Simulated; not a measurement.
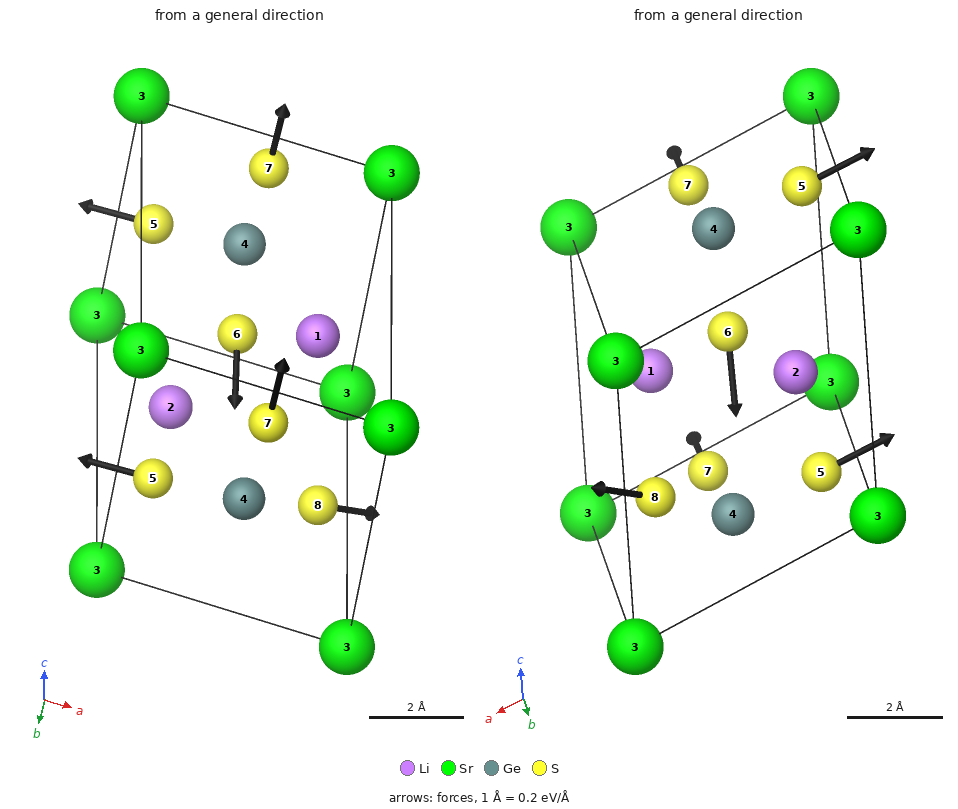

The figure gives a spheres-only picture of the atoms, viewed from two general directions. The simulation cell is drawn as a box. The arrows are the computed forces on the atoms.

System: SrLi₂GeS₄. Results below were computed with DFT, PBE with spin-orbit coupling, plane waves, PAW; the settings were a kinetic-energy cutoff of 420 eV, a 6×6×6 k-point grid, no moments seeded, so the run stays non-magnetic, spinor wavefunctions.

> Judging by the arrows, is the geometry relaxed?

No. The atoms still feel forces of up to about 0.29 eV/Å, far above a usual threshold of 0.01 to 0.03 eV/Å.

> On which atom is the force largest?

All S atoms, about 0.29 eV/Å.

Its origin is a measured structure from the Crystallography Open Database. Earlier steps of the study may have refined or changed the cell and positions. It was run through an electronic-structure code as a DFT input.
